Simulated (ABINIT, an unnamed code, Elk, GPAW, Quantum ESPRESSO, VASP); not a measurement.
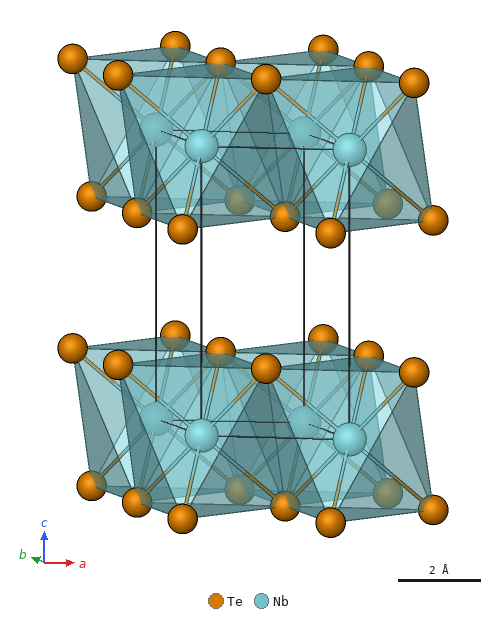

NbTe2, cadmium iodide (CdI₂, 1T) type, space group P-3m1 (No. 164), a = 3.720 Å, b = 3.720 Å, c = 7.148 Å, α = 90.00°, β = 90.00°, γ = 120.00° (28.56 Å³/atom). Crystal structure, polyhedral style, seen slightly off an axis. Lines trace the edges of the conventional unit cell. Some neighbours outside the box are added. The cell is a structure listed in the Materials Project. Other forms of this composition are known.

The cell was scaled uniformly, at fixed shape and fractional positions, in six programs or potential sets. Alike in all runs: functional PBE; k mesh 8 × 8 × 4 on the run's cell of 3 atoms; occupations fermi-dirac, width 0.05 eV; no spin polarisation; no spin-orbit coupling.

Energies from Quantum ESPRESSO (SSSP 1.3 efficiency):

| volume (Å³/atom) | E − E(lowest point) (meV/atom) |
| --- | --- |
| 26.849 | 27.41 |
| 27.421 | 11.75 |
| 27.992 | 2.85 |
| 28.563 | 0.00 |
| 29.134 | 2.58 |
| 29.706 | 10.03 |
| 30.277 | 21.83 |

> What equilibrium volume and bulk modulus do these points give?

V0 = 28.57 Å³/atom, B0 = 76.0 GPa and B0′ = 4.5. V0 lies 0.0 % above the volume of the cell as given.

The same fit in all programs:

| program | V0 (Å³/atom) | B0 (GPa) | B0′ |
| --- | --- | --- | --- |
| Quantum ESPRESSO (SSSP 1.3 efficiency) | 28.57 | 76.0 | 4.5 |
| VASP (PBE potentials, release 64 Te, Nb_sv) | 28.41 | 75.2 | 4.4 |
| Elk (all-electron) | ? | ? | ? |
| GPAW (PAW data 1.2.1) | 28.26 | 75.6 | 4.4 |
| ABINIT (JTH PAW PBE v2.0) | 28.55 | 75.7 | 4.5 |
| unnamed-code LAPW (all-electron) | 28.44 | 75.2 | 4.4 |

> What does Elk (all-electron) give?

V0 = 28.45 Å³/atom, B0 = 75.3 GPa and B0′ = 4.5. The other rows span 28.26 to 28.57 Å³/atom and 75.2 to 76.0 GPa.

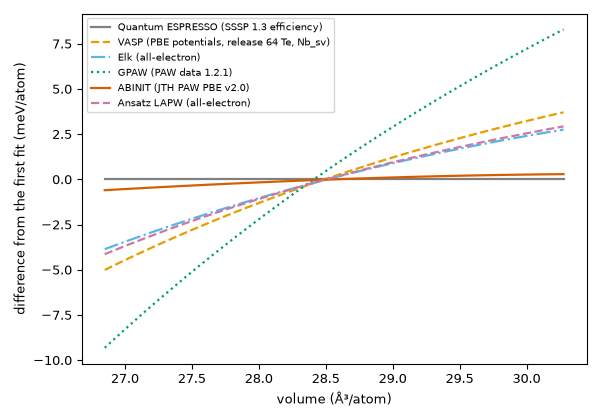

Each fitted curve, counted from its own minimum, less that of Quantum ESPRESSO (SSSP 1.3 efficiency). With one functional throughout, the spread comes from potentials, basis sets and numerical settings; B0′ is uncertain by a few tenths over so narrow a range.

Caveat: the cell was scaled at fixed shape and fractional positions, which overstates the stiffness of a crystal with free parameters, most of all of layers and chains; GGAs such as PBE, without a dispersion term, bind van der Waals layers too weakly, while LDA tends to overbind them.

Time and hardware:

- Quantum ESPRESSO: 1 thread of an Arm Neoverse V2, started by `OMP_NUM_THREADS=1 pw.x -in pw.in > pw.out`.
- VASP: 1 core of an Intel Xeon Platinum 8488C (Sapphire Rapids), started by `mpirun -np 1 vasp_std > vasp.out`.
- Elk: 4 threads of an Intel Xeon Platinum 8488C (Sapphire Rapids), started by `OMP_NUM_THREADS=4 elk`.
- GPAW: 1 thread of an Arm Neoverse V2, started by `OMP_NUM_THREADS=1 python run.py`.
- ABINIT: 1 thread of an Arm Neoverse V2, started by `abinit run.abi > log 2>&1`.
- unnamed code: 232 s of wall time on 2 threads of an Intel Xeon at 2.5 GHz (Skylake/Cascade Lake).

A single run on a host shared with other jobs, which can slow it, covers the whole scan over volumes. The unnamed code was a development build. Quantum ESPRESSO was version 7.5.
